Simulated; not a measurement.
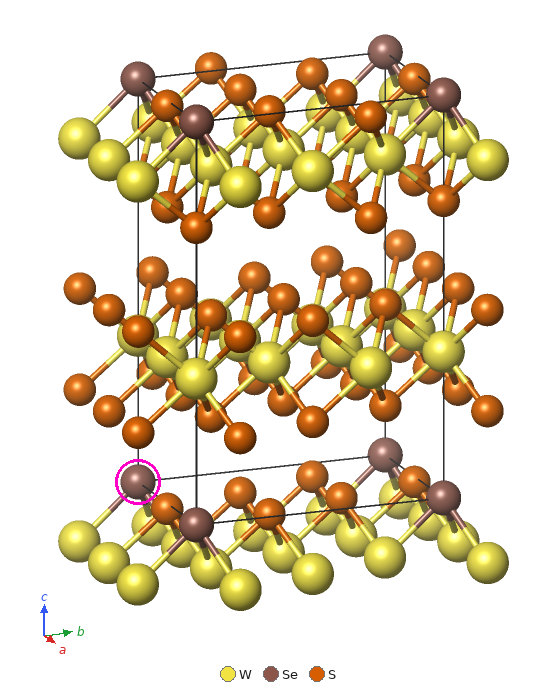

View slightly off an axis, drawn as a ball-and-stick model. Atoms at the boundary of the cell (the run's own, in a reduced setting) (the box) are drawn once for each face, edge or corner they touch. Every bond is drawn to its end, so some atoms lie outside the box.

Lattice: a = 6.360 Å, b = 8.413 Å, c = 12.500 Å, α = 90.00°, β = 90.00°, γ = 100.89°.

Bond cut-offs: S–W up to 3.04 Å, Se–W up to 3.20 Å (cut-off distances).

The composition is W$_{12}$SeS$_{23}$.

What is the coordination of S?

Each S has three W in a trigonal pyramidal arrangement at about 2.4 Å.

What element is marked by the ring, and how is it coordinated?

It is the only selenium atom in the cell, bonded to three W in a trigonal pyramidal arrangement at about 2.5 Å.

How do the bonded atoms link up through the crystal?

The contacts within bonding distance build WS2 and W6SeS11 layers parallel to (001).

The structure comes from a structure as deposited in the Crystallography Open Database, repeated into a supercell with a point defect put in. The atoms were relaxed in a fixed cell with DFT, PBE, plane-wave PAW, scalar-relativistic.

Time and hardware: a run of the calculation behind this (36 atoms in its input) took 4.9 min (wall time) on 4 threads of Arm Neoverse V1, with a peak memory of 3.7 GiB. The command was `dft run input.yaml --threads 4 --pin off --max-ram 8192MiB --backend cpu --events-out ev --progress --plain --runs-dir out`. The host was shared, so the time is rough. The program was a development build.
